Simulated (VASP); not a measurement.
# NaH: a changed input and its effect

System: NaH (2 atoms in the cell).
Method of the first run: Kohn-Sham DFT of a periodic cell, LDA, VASP PAW LDA potentials, recommended, no spin polarisation (VASP 6.6.1).

The structure derives from an entry of the Crystallography Open Database. 

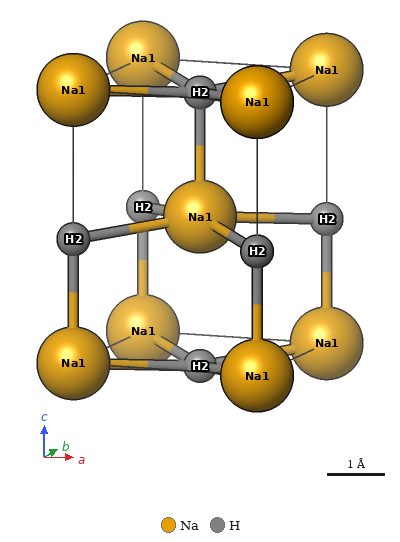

The input geometry (ball-and-stick view of the cell 2 times as large as that of the calculation, set on its symmetry axes, seen slightly off an axis; atoms are numbered from 1 in the order of the input).

## INCAR, the first run
```
SYSTEM = NaH
PREC = Accurate
ENCUT = 520
EDIFF = 1E-7
ISMEAR = 0
SIGMA = 0.05
LREAL = .FALSE.
LASPH = .TRUE.
NELM = 60
ALGO = Normal
ISIF = 2
LWAVE = .FALSE.
LCHARG = .FALSE.
GGA = CA
NBANDS = 11
```

## KPOINTS, the first run
```
regular mesh
0
G
  8 8 8
  0 0 0
```

## POSCAR, the first run
```
NaH
1.0
    0.0000000000      2.4400000000      2.4400000000
    2.4400000000      0.0000000000      2.4400000000
    2.4400000000      2.4400000000      0.0000000000
Na H
1 1
Direct
    0.0000000000      0.0000000000      0.0000000000
    0.5461065574      0.4538934426      0.4538934426
```

Launched with:
```bash
cat potpaw_LDA.64/Na_pv/POTCAR potpaw_LDA.64/H/POTCAR > POTCAR
mpirun -np 1 vasp_std > vasp.out
```

Hardware: 1 thread of Intel Xeon (Granite Rapids), 360 GiB of memory available, shared host.

## OSZICAR and lines of OUTCAR (the first run)
```
N       E                     dE             d eps       ncg     rms          rms(c)
DAV:   1     0.363055275683E+02    0.36306E+02   -0.44013E+03  1304   0.719E+02
DAV:   2    -0.459053359607E+01   -0.40896E+02   -0.40357E+02  1343   0.192E+02
DAV:   3    -0.577227287693E+01   -0.11817E+01   -0.11803E+01  1562   0.320E+01
DAV:   4    -0.577998239987E+01   -0.77095E-02   -0.77087E-02  1507   0.260E+00
DAV:   5    -0.578005365071E+01   -0.71251E-04   -0.71250E-04  1519   0.258E-01    0.302E+00
DAV:   6    -0.544987971167E+01    0.33017E+00   -0.33914E-01  1511   0.286E+00    0.137E+00
DAV:   7    -0.535909081470E+01    0.90789E-01   -0.31277E-01  1483   0.200E+00    0.323E-01
DAV:   8    -0.536038689217E+01   -0.12961E-02   -0.74566E-03  1478   0.947E-01    0.714E-02
DAV:   9    -0.536012286266E+01    0.26403E-03   -0.13205E-03  1786   0.353E-01    0.221E-02
DAV:  10    -0.536010550048E+01    0.17362E-04   -0.72496E-05  1478   0.501E-02    0.319E-03
DAV:  11    -0.536010613169E+01   -0.63121E-06   -0.20749E-06  1478   0.883E-03    0.211E-03
DAV:  12    -0.536010611902E+01    0.12670E-07   -0.13619E-07  1486   0.182E-03
   1 F= -.53601061E+01 E0= -.53601061E+01  d E =-.720475E-11
[... from OUTCAR:]
  free energy    TOTEN  =        -5.36010612 eV
  energy without entropy =       -5.36010612  energy(sigma->0) =       -5.36010612
 E-fermi :  -1.0969     XC(G=0):  -8.1221     alpha+bet : -6.9009
  free  energy   TOTEN  =        -5.3601061190 eV
  energy  without entropy=       -5.3601061190  energy(sigma->0) =       -5.36010612
```

The input of the second run differs as follows (lines with − go, lines with + come):
```diff
-EDIFF = 1E-7
+EDIFF = 1E-6
-ALGO = Normal
+ALGO = Fast
-regular mesh
+Automatic mesh
-    0.5461065574      0.4538934426      0.4538934426
+    0.5461065574      0.3616803279      0.4538934426
```

What does this change do to the results?

With the same functional and potentials, the second run lies 45.8 meV per atom higher (other lines of the input change too). The gap on the mesh goes from 3.35 to 3.28 eV. The pressure goes from −2.26 to −0.39 GPa. The largest force goes from 0.192 to 0.565 eV/Å. The SCF takes 14 iterations against 12. The irreducible k-points go from 59 to 150. On the same kind of shared host the second run took about 2.9 times as long.

## OSZICAR and lines of OUTCAR (the second run)
```
N       E                     dE             d eps       ncg     rms          rms(c)
DAV:   1     0.368529684406E+02    0.36853E+02   -0.45406E+03  3312   0.728E+02
DAV:   2    -0.445144862943E+01   -0.41304E+02   -0.40743E+02  3424   0.191E+02
DAV:   3    -0.571944351063E+01   -0.12680E+01   -0.12664E+01  4029   0.323E+01
DAV:   4    -0.572800952994E+01   -0.85660E-02   -0.85651E-02  3824   0.265E+00
DAV:   5    -0.572808499698E+01   -0.75467E-04   -0.75466E-04  3820   0.257E-01    0.317E+00
RMM:   6    -0.536671948618E+01    0.36137E+00   -0.67036E-02  4232   0.141E+00    0.147E+00
RMM:   7    -0.526738594690E+01    0.99334E-01   -0.84373E-02  4173   0.132E+00    0.330E-01
RMM:   8    -0.526845162343E+01   -0.10657E-02   -0.47642E-03  4604   0.876E-01    0.700E-02
RMM:   9    -0.526843693840E+01    0.14685E-04   -0.15884E-03  4626   0.319E-01    0.244E-02
RMM:  10    -0.526843185571E+01    0.50827E-05   -0.27597E-04  5022   0.172E-01    0.154E-02
RMM:  11    -0.526844270146E+01   -0.10846E-04   -0.59680E-05  4769   0.658E-02    0.229E-02
RMM:  12    -0.526843338747E+01    0.93140E-05   -0.20560E-05  4745   0.580E-02    0.895E-03
RMM:  13    -0.526843163971E+01    0.17478E-05   -0.43629E-06  4484   0.192E-02    0.439E-03
RMM:  14    -0.526843158078E+01    0.58933E-07   -0.10169E-06  2674   0.893E-03
   1 F= -.52684316E+01 E0= -.52684316E+01  d E =-.950539E-20
[... from OUTCAR:]
  free energy    TOTEN  =        -5.26843158 eV
  energy without entropy =       -5.26843158  energy(sigma->0) =       -5.26843158
 E-fermi :  -0.9872     XC(G=0):  -8.0916     alpha+bet : -6.9009
  free  energy   TOTEN  =        -5.2684315808 eV
  energy  without entropy=       -5.2684315808  energy(sigma->0) =       -5.26843158
```

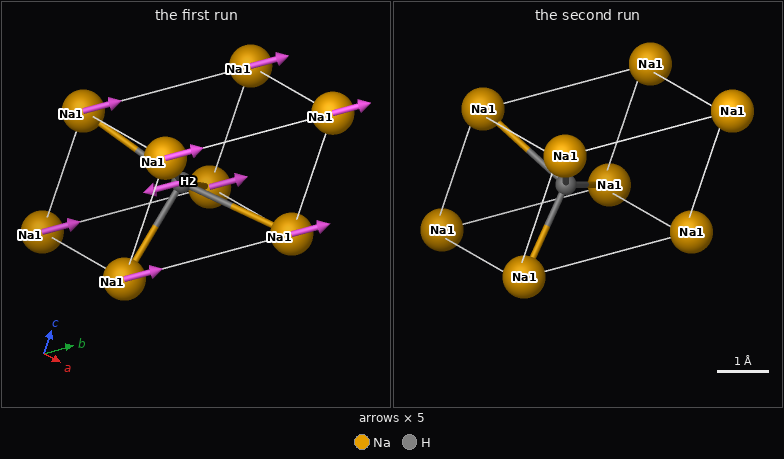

The two input geometries at one scale (ball-and-stick view of the cell of the calculation, seen slightly off an axis). The pink arrows on the first give the shifts of the atoms relative to the cell, magnified 5 times. The largest moves, 0.16 Å, are those of Na1 and H2. Largest moves by element: Na 0.16 Å, H 0.16 Å. The cell stays as it was. Among the contacts that change: Na1–H2 2.450 → 2.703 Å.

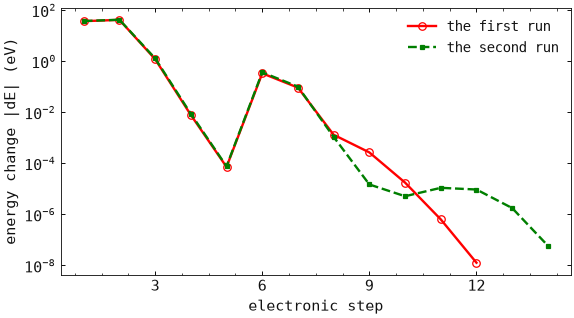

Convergence of the two runs: energy change |dE| against the electronic step. The first run takes 12 steps in all, and the second run takes 14.

## The two runs side by side

```csv
quantity,the first run,the second run
outcome,converged,converged
free energy per atom (eV),−2.6801,−2.6342
gap on the mesh (eV),3.35,3.28
pressure (GPa),−2.26,−0.39
largest force (eV/Å),0.192,0.565
SCF iterations,12,14
irreducible k-points,59,150
plane waves at Γ,817,817
```

For both runs: Points of doubt noted for this run: lda forms differ.

Run times: of two timed runs behind this (LDA single point; inputs of 2 atoms), the shorter needed 13 s of wall time and the longer 38 s, on one MPI rank of Intel Xeon 6975P-C (Granite Rapids). The machines were shared with other jobs.
